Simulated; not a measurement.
Single-point calculation, with input and output: Sn15WO32 (part 3 of 3)

Continued. System: Sn15WO32 (defect cell, 48 atoms in the cell). Method: DFT PBE, scalar-relativistic, plane waves, PAW, spin-polarised; cutoff 420 eV, 2×2×1 k-mesh, Gaussian smearing of 0.05 eV, collinear spins. The structure derives from a Materials Project entry.

### Output, continued
```
  k-point 3 ↓: bands = ["-64.7853", "-29.4234", "-28.9209", "-28.6446", "-12.0964", "-11.9754", "-11.9641", "-11.9521", "-11.9347", "-11.8958", "-11.8641", "-11.8609", "-11.8480", "-11.8406", "-11.8312", "-11.8292", "-11.8064", "-11.7358", "-11.6906", "-11.6350", "-11.6236", "-11.5643", "-11.5546", "-11.5413", "-11.5152", "-11.4957", "-11.4867", "-11.4635", "-11.4622", "-11.3960", "-11.3825", "-11.3557", "-11.3411", "-11.3109", "-11.3108", "-11.3031", "-11.2918", "-11.2867", "-11.2865", "-11.2820",
      "-11.2728", "-11.2414", "-11.2372", "-11.2223", "-11.2219", "-11.2157", "-11.2096", "-11.2071", "-11.2056", "-11.2001", "-11.1959", "-11.1914", "-11.1850", "-11.1703", "-11.1535", "-11.1519", "-11.1496", "-11.1466", "-11.1457", "-11.1422", "-11.1415", "-11.1382", "-11.1317", "-11.1293", "-11.1201", "-11.1135", "-11.1047", "-11.1015", "-11.1007", "-11.0945", "-11.0921", "-11.0865", "-11.0834", "-11.0813", "-11.0726", "-11.0709", "-11.0682", "-11.0613", "-11.0382", "-9.3020",
      "-9.2305", "-9.1302", "-9.1185", "-9.1002", "-9.0380", "-8.8095", "-8.5972", "-8.5076", "-8.4622", "-8.4317", "-8.2121", "-8.1757", "-8.1129", "-8.0445", "-7.9585", "-7.7994", "-7.7622", "-7.3419", "-7.2544", "-7.2260", "-7.2001", "-7.1952", "-7.1910", "-7.1482", "-7.1473", "-7.0259", "-6.9155", "-6.8957", "-6.8468", "-6.8456", "-6.8260", "1.1483", "1.1693", "1.3872", "1.4343", "1.8393", "1.9136", "2.0159", "2.2565", "2.2967",
      "2.3078", "2.4039", "2.4612", "2.5045", "2.9805", "3.6129", "3.7550", "3.7718", "3.8344", "4.1658", "4.1698", "4.2874", "4.3082", "4.5247", "4.5549", "4.5971", "4.6923", "4.7645", "4.8002", "4.8019", "4.9496", "5.1898", "5.2054", "5.3022", "5.4429", "5.4561", "5.6241", "5.6715", "5.7239", "5.7962", "5.8390", "5.8635", "5.8721", "5.9342", "5.9554", "6.0416", "6.1414", "6.1523", "6.1858", "6.2529",
      "6.2867", "6.3066", "6.3715", "6.4576", "6.5671", "6.5679", "6.6134", "6.7904", "6.8674", "6.8749", "6.9044", "6.9278", "6.9755", "7.0241", "7.0422", "7.0957", "7.1319", "7.1871", "7.2357", "7.2459", "7.3208", "7.4805", "7.4934", "7.5360", "7.5931", "7.5988", "7.6242", "7.6292", "7.6436", "7.8130", "7.8465", "7.8715", "7.8768", "7.9093", "7.9481", "7.9532", "7.9550", "8.0268", "8.0667", "8.1173",
      "8.1265", "8.1556", "8.1726", "8.1930", "8.2156", "8.3112", "8.3308", "11.3266", "11.8652", "12.1459", "12.4488", "12.6392", "12.6892", "12.7069", "12.8395", "13.0064", "13.1500", "13.3306", "13.4026", "13.4980", "13.5419", "14.0714", "14.2819", "14.6185", "14.7346", "15.4044", "15.6235", "15.6241", "15.6816", "15.8519", "16.4742", "16.8459", "16.9502", "17.0415", "17.0971", "17.2116", "17.2147", "17.2686", "17.3209", "17.5172",
      "17.5833", "17.7020", "17.8901", "18.0806", "18.1096", "18.2547", "18.2732", "18.3117", "18.5682", "18.8746", "19.0138", "19.0888", "19.1203", "19.1337", "19.1862", "19.1980", "19.2606"]
--- Löwdin populations: 48 sites ---
  site symbol       q [e]    m [muB]
     0      W     12.3375     0.4169
     1     Sn     12.3711     0.0323
     2     Sn     12.3007     0.0000
     3     Sn     12.2964    -0.0001
     4     Sn     12.3710     0.0324
     5     Sn     12.3000    -0.0004
     6     Sn     12.3005    -0.0010
     7     Sn     12.3000    -0.0004
     8     Sn     12.3112     0.0025
     9     Sn     12.3288     0.0028
    10     Sn     12.3031    -0.0001
    11     Sn     12.3113     0.0025
    12     Sn     12.2986    -0.0002
    13     Sn     12.3047     0.0002
    14     Sn     12.3031    -0.0001
    15     Sn     12.2968     0.0013
    16      O      6.7134    -0.0051
    17      O      6.7140    -0.0048
    18      O      6.7944     0.0004
    19      O      6.7963     0.0032
    20      O      6.7944     0.0037
    21      O      6.7954     0.0001
    22      O      6.7954     0.0004
    23      O      6.7951     0.0002
    24      O      6.7277    -0.0057
    25      O      6.7948     0.0060
    26      O      6.7944     0.0003
    27      O      6.7979     0.0011
    28      O      6.7888     0.0053
    29      O      6.7954     0.0004
    30      O      6.7938     0.0007
    31      O      6.7925     0.0009
    32      O      6.7288    -0.0056
    33      O      6.7887     0.0053
    34      O      6.7944     0.0003
    35      O      6.7979     0.0011
    36      O      6.7948     0.0060
    37      O      6.7925     0.0009
    38      O      6.7938     0.0007
    39      O      6.7954     0.0004
    40      O      6.7137    -0.0048
    41      O      6.7137    -0.0051
    42      O      6.7954     0.0001
    43      O      6.7943     0.0037
    44      O      6.7964     0.0033
    45      O      6.7944     0.0003
    46      O      6.7951     0.0002
    47      O      6.7955     0.0004
  spilling = 0.004800 (of n_electrons = 416.000000)
--- Bader charges: 48 sites ---
  site symbol  charge [e]  shift [e]    m [muB]
     0      W      2.6671     0.0020     0.3722
     1     Sn      2.3655     0.0114     0.0236
     2     Sn      2.4483     0.0134     0.0001
     3     Sn      2.4521     0.0136    -0.0003
     4     Sn      2.3656     0.0114     0.0237
     5     Sn      2.4472     0.0132    -0.0003
     6     Sn      2.4457     0.0131    -0.0008
     7     Sn      2.4471     0.0132    -0.0003
     8     Sn      2.4333     0.0129     0.0023
     9     Sn      2.4102     0.0122     0.0029
    10     Sn      2.4419     0.0130     0.0000
    11     Sn      2.4331     0.0129     0.0023
    12     Sn      2.4495     0.0134     0.0000
    13     Sn      2.4395     0.0127     0.0005
    14     Sn      2.4419     0.0130     0.0000
    15     Sn      2.4503     0.0135     0.0010
    16      O     -1.1792     0.0035     0.0087
    17      O     -1.1796     0.0035     0.0089
    18      O     -1.2316     0.0067     0.0003
    19      O     -1.2352     0.0068     0.0036
    20      O     -1.2333     0.0068     0.0040
    21      O     -1.2314     0.0066     0.0001
    22      O     -1.2324     0.0066     0.0003
    23      O     -1.2336     0.0068     0.0002
    24      O     -1.1998     0.0031    -0.0020
    25      O     -1.2315     0.0067     0.0064
    26      O     -1.2294     0.0067     0.0007
    27      O     -1.2372     0.0069     0.0011
    28      O     -1.2227     0.0066     0.0058
    29      O     -1.2332     0.0067     0.0004
    30      O     -1.2315     0.0067     0.0006
    31      O     -1.2271     0.0067     0.0012
    32      O     -1.2006     0.0031    -0.0019
    33      O     -1.2226     0.0066     0.0058
    34      O     -1.2294     0.0067     0.0007
    35      O     -1.2372     0.0069     0.0011
    36      O     -1.2315     0.0067     0.0065
    37      O     -1.2272     0.0067     0.0012
    38      O     -1.2315     0.0067     0.0007
    39      O     -1.2332     0.0067     0.0004
    40      O     -1.1794     0.0035     0.0089
    41      O     -1.1792     0.0035     0.0086
    42      O     -1.2315     0.0066     0.0001
    43      O     -1.2333     0.0068     0.0040
    44      O     -1.2352     0.0068     0.0036
    45      O     -1.2316     0.0067     0.0003
    46      O     -1.2336     0.0068     0.0002
    47      O     -1.2325     0.0066     0.0003
  estimated error of the sums over rays = 5.9e-4 e
```

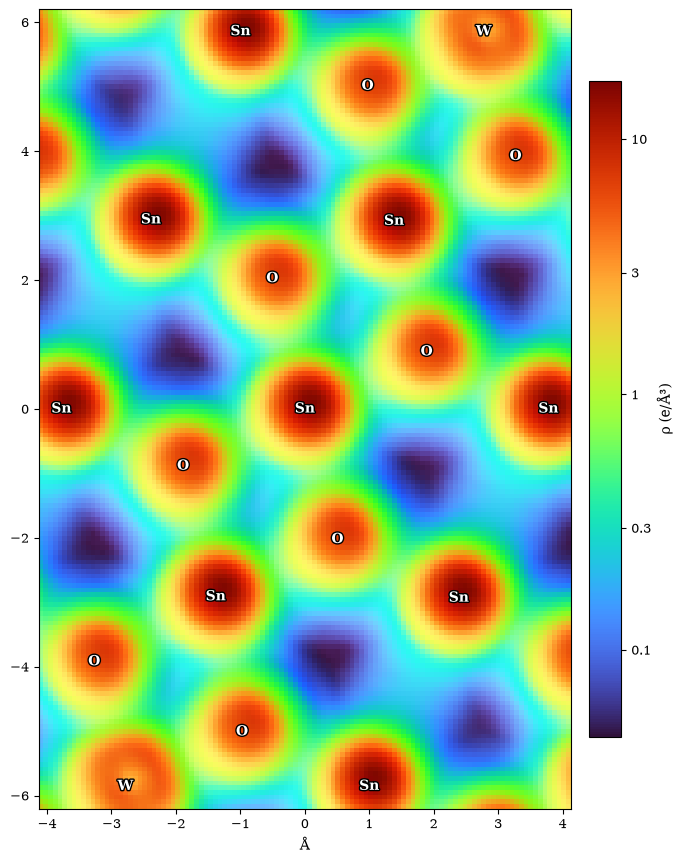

**Figure 1.** Valence electron density on the (011) plane of the calculation cell. W–O (1.99 Å): ρ at the midpoint is about 0.88 e/Å³. Sn–O (2.09 Å): ρ is about 0.64 e/Å³ halfway. Sn–O (2.14 Å): ρ is about 0.58 e/Å³ halfway. Sn–O (2.15 Å): the density is about 0.55 e/Å³ at the midpoint. Away from the nuclei the density in this plane falls to 0.05 e/Å³ at its lowest. The fields are those of the smooth PAW valence density.

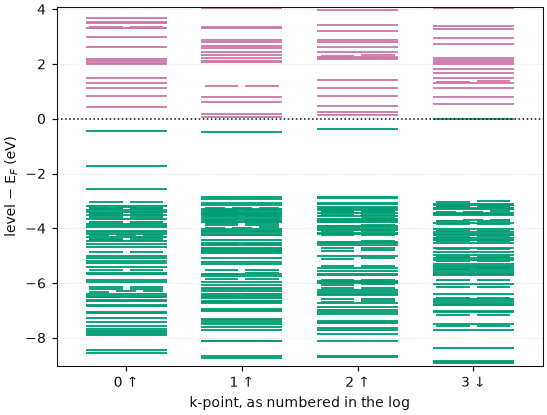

**Figure 2.** Kohn–Sham levels near the Fermi level (dotted) at the few k-points that the log prints; levels within 0.02 eV of each other stand side by side. The system is metallic on the full mesh.

The run was set up as follows.

### Input file
```yaml
crystal:
  lattice:
    - [-4.788004, -4.866582, 3.240898]
    - [-4.788004, 4.866582, 3.240898]
    - [-9.576008, 0.0, -6.481796]
  atoms:
    - { symbol: W, position: [0.7500105962, 0.2499903903, 0.7498235385], spin: 0.2 }
    - { symbol: Sn, position: [0.0008607047, 0.5025852535, 0.4989579382] }
    - { symbol: Sn, position: [0.250071972, 0.7502688539, 0.7498217258] }
    - { symbol: Sn, position: [0.2500833447, 0.7502587281, 0.2498103388] }
    - { symbol: Sn, position: [0.49932767, -0.0020718756, 0.0006120405] }
    - { symbol: Sn, position: [0.4996240583, 0.0001884713, 0.4994443187] }
    - { symbol: Sn, position: [0.7500788758, 0.2502682615, 0.2498061728] }
    - { symbol: Sn, position: [0.0005073111, 0.5003074203, 0.0001628918] }
    - { symbol: Sn, position: [0.0001908918, 0.0011318234, -0.0006361803] }
    - { symbol: Sn, position: [0.2499878083, 0.2503275498, 0.7497550451] }
    - { symbol: Sn, position: [0.4992504436, 0.4977430143, 0.0009090733] }
    - { symbol: Sn, position: [0.4999955281, 0.499350864, 0.5002814032] }
    - { symbol: Sn, position: [0.7500715213, 0.7502569399, 0.2497932542] }
    - { symbol: Sn, position: [0.7499862604, 0.7499688739, 0.7498866655] }
    - { symbol: Sn, position: [0.0009399717, 0.0026953464, 0.4986544583] }
    - { symbol: Sn, position: [0.2501105604, 0.250285428, 0.2497731156] }
    - { symbol: O, position: [0.7706090227, 0.0866088023, 0.9156298269], spin: 0.2 }
    - { symbol: O, position: [0.0070321636, 0.3254472856, 0.6786357908], spin: 0.2 }
    - { symbol: O, position: [0.2711397871, 0.5774200866, 0.9228080528] }
    - { symbol: O, position: [0.2700174114, 0.5813998978, 0.424017521] }
    - { symbol: O, position: [0.5196682804, 0.8272146713, 0.1745433839] }
    - { symbol: O, position: [0.520882317, 0.8286090975, 0.6743660433] }
    - { symbol: O, position: [0.7688160074, 0.0809140012, 0.4256967386] }
    - { symbol: O, position: [0.0188848486, 0.3301484155, 0.1743371824] }
    - { symbol: O, position: [0.8240771764, 0.0321572697, 0.6778760865], spin: 0.2 }
    - { symbol: O, position: [0.0797082674, 0.2698508173, 0.4242953919] }
    - { symbol: O, position: [0.3257813271, 0.5206550427, 0.6732691453] }
    - { symbol: O, position: [0.3292605208, 0.5191017776, 0.174238444] }
    - { symbol: O, position: [0.5806664946, 0.7642242631, 0.922518063] }
    - { symbol: O, position: [0.5816450881, 0.7679418212, 0.4257290515] }
    - { symbol: O, position: [0.8270993908, 0.0206874302, 0.1727982192] }
    - { symbol: O, position: [0.0826765343, 0.2692751663, 0.9245423926] }
    - { symbol: O, position: [0.6759650326, 0.4681157964, 0.8217632779], spin: 0.2 }
    - { symbol: O, position: [0.9193606891, 0.7362804288, 0.5771674507] }
    - { symbol: O, position: [0.1743465866, 0.9799588925, 0.8263206772] }
    - { symbol: O, position: [0.1709190531, 0.9814968518, 0.3253051798] }
    - { symbol: O, position: [0.4204760207, 0.2306166001, 0.075285471] }
    - { symbol: O, position: [0.4174725124, 0.2312159563, 0.5750581357] }
    - { symbol: O, position: [0.6730688989, 0.4798202763, 0.3268550939] }
    - { symbol: O, position: [0.9185178085, 0.7325565773, 0.0738674681] }
    - { symbol: O, position: [0.4929048908, 0.17500352, 0.8209299017], spin: 0.2 }
    - { symbol: O, position: [0.729615899, 0.413745687, 0.5840172895], spin: 0.2 }
    - { symbol: O, position: [0.9792735894, 0.6719202915, 0.8252261508] }
    - { symbol: O, position: [0.980451616, 0.6733763833, 0.3250532207] }
    - { symbol: O, position: [0.2301756646, 0.919150719, 0.0756183815] }
    - { symbol: O, position: [0.2289815152, 0.9231217967, 0.5768229015] }
    - { symbol: O, position: [0.4813115912, 0.1703161473, 0.325237686] }
    - { symbol: O, position: [0.7313656901, 0.4194955953, 0.0738845337] }
magnetization:
  spin_polarized: true
basis:
  ecutwfc: 420
  fft_grid_basis: typed
kpoints:
  mp_grid: { grid: [2, 2, 1] }
hamiltonian:
  xc: pbe
  pseudopotentials: { kind: paw }
scf:
  occupations: { method: gaussian, width: 0.05 }
output:
  forces: true
  stress: false
  eigenvalues: true
  bader: true
  write_density: true
  volumetric_format: npy
  populations: true
```

Launch command:
```bash
dft run input.yaml --threads 4 --pin off --max-ram 10240MiB --backend cpu --events-out ev --progress --plain --runs-dir out
```

### Key numbers

- outcome: converged
- electrons treated: 416
- free energy: −118905.1232 eV
- Fermi energy: 11.341 eV
- gap on the k-point mesh: none (metallic)
- net moment of the cell: 0.51 μB
- integrated absolute moment: 0.61 μB
- largest force (length of the vector): 0.033 eV/Å
- hardware: 4 threads of Arm Neoverse V2, 24 GiB of memory available, shared host
- wall time: 2.6 min (CPU time 10 min)
- peak memory: 3.2 GiB

### Notes

Spin–orbit coupling is left out, which matters for W. The k-point mesh may be coarse for a cell of this size, so the results may not be converged.
